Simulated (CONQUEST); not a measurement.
## Energy of TiOs along an even scaling of the cell

System: TiOs (Pm-3m, 2 atoms in the cell).
Method: Kohn-Sham DFT of a periodic cell, PBEsol, PseudoDojo NC PBEsol, no spin polarisation (CONQUEST 1.3).

The 7 runs differ only in the geometry, by an even scaling of the cell at fixed fractional positions. The structure derives from an entry of the Crystallography Open Database.

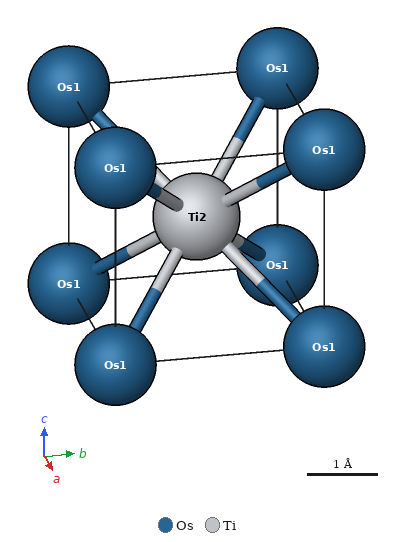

Figure 1. The structure of run 4 (ball-and-stick view of the cell of the calculation, seen at an oblique angle; atoms are numbered from 1 in the order of the input). An atom can appear more than once, as a periodic image.

### Input of run 4
```
IO.Title TiOs
IO.Coordinates coords.dat
IO.FractionalAtomicCoords T
IO.Iprint 2
IO.Iprint_init 1
General.NumberOfSpecies 2
General.PseudopotentialType hamann
AtomMove.TypeOfRun static
AtomMove.FullStress T
Grid.PointsAlongX 36
Grid.PointsAlongY 36
Grid.PointsAlongZ 36
DM.SolutionMethod diagon
Diag.MPMesh T
Diag.GammaCentred T
Diag.MPMeshX 9
Diag.MPMeshY 9
Diag.MPMeshZ 9
Diag.kT 0.00183747
minE.SCTolerance 1e-6
SC.MaxIters 100
IO.AtomChargeOutput T
%block ChemicalSpeciesLabel
1 190.200 Os
2 47.880 Ti
%endblock
```

Command:
```bash
OMP_NUM_THREADS=1 Conquest
```

Lattice vectors (Å) and fractional positions of run 4:
```
   3.080000    0.000000    0.000000
   0.000000    3.080000    0.000000
   0.000000    0.000000    3.080000
Os  0.000000  0.000000  0.000000
Ti  0.500000  0.500000  0.500000
```

Run 3 has the same physical settings and fractional positions; its lattice vectors (Å) are:
```
   3.059328    0.000000    0.000000
   0.000000    3.059328    0.000000
   0.000000    0.000000    3.059328
```

### Results, with one run withheld

```csv
run,volume per atom (Å³),"free energy per atom, from the lowest run given (meV)",pressure (GPa)
1,13.733,34.60,16.30
2,14.025,11.50,9.14
3,14.317,?,?
4,14.609,0.00,−2.48
5,14.901,8.35,−6.91
6,15.193,25.35,−11.75
7,15.486,50.69,−15.83
```

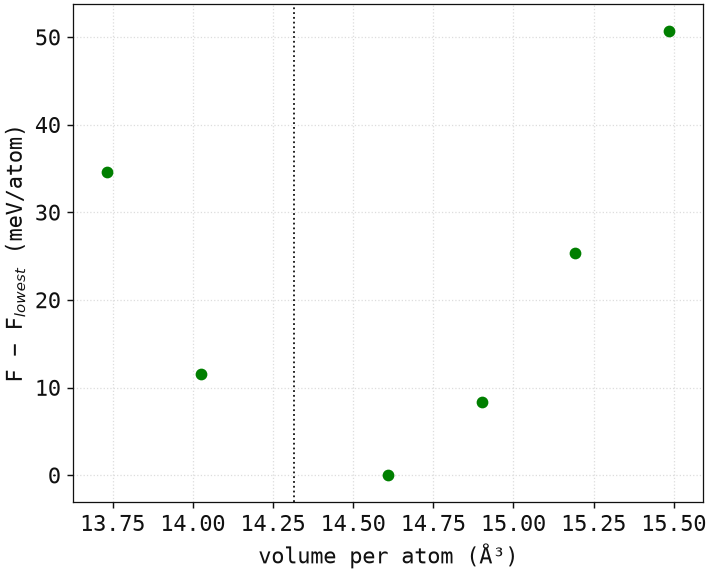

Figure 2. Free energy per atom of the runs given; the dotted line marks run 3.

Estimate the energy of run 3 from the others.

A cubic polynomial in V^(−2/3) (the Birch–Murnaghan form), fitted to the 6 runs given, misses them by at most 0.28 meV per atom. With x = V^(−2/3) − 0.16713 Å⁻², it reads F = 0.13875 − 2235.8 x + 9.6193e+05 x² + 1.3763e+05 x³ (meV per atom). At run 3 it gives 0.49 meV per atom, and the run itself gives 0.40. The slope of the fit gives a pressure −dF/dV of 3.19 GPa there, and the run prints 3.10 GPa. The two needn't agree exactly: the fit is approximate, and the printed stress carries an error of its own. The fit has its minimum at 14.485 Å³ per atom, where V d²F/dV² gives 268 GPa: the bulk modulus at this level, since symmetry fixes the shape and the positions.

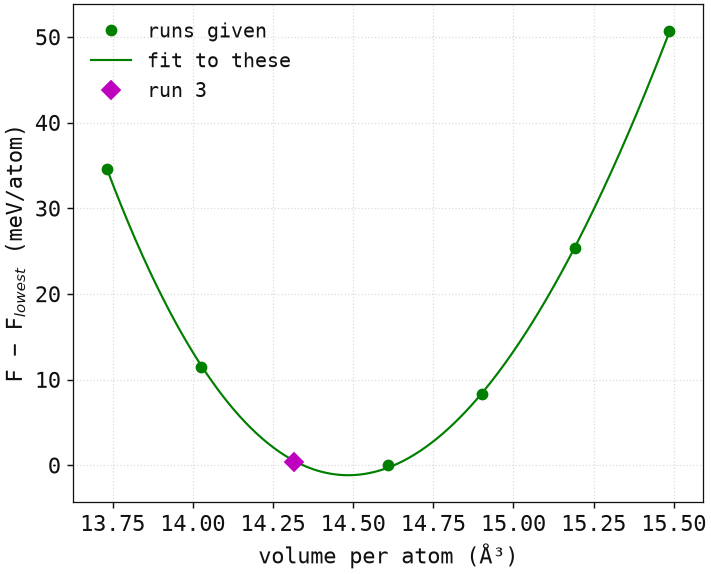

Figure 3. The fit and the withheld run.

### Some lines of the output (run 3)
```
[...]
          DFT Total Energy                 :      -160.423146090084117 Ha
          Free Energy (E-TS)               :      -160.500073726257654 Ha
          DFT Total Energy                 :      -160.499740437565578 Ha
          Free Energy (E-TS)               :      -160.500045226951812 Ha
          DFT Total Energy                 :      -160.499707880060726 Ha
          Free Energy (E-TS)               :      -160.500024340767169 Ha
          DFT Total Energy                 :      -160.499808289485458 Ha
          Free Energy (E-TS)               :      -160.500024307348752 Ha
          DFT Total Energy                 :      -160.499810830953379 Ha
          Free Energy (E-TS)               :      -160.500024290771989 Ha
          DFT Total Energy                 :      -160.499810982982325 Ha
      | Free Energy as E-TS      =      -160.500024290771989 Ha
      |* DFT total energy        =      -160.499810982982325 Ha
    force: Average pressure:      3.10466708 GPa
```

Notes: Spin–orbit coupling is left out, which matters for Os. With a small basis of atomic orbitals these values can differ much from converged plane-wave results.

Timing: 7 timed runs behind this (PBEsol equation of state) took 1.8 to 2.2 min of wall time each (median 2.1 min), on one thread of Intel Xeon Platinum 8488C (Sapphire Rapids). The hosts were shared with other jobs.
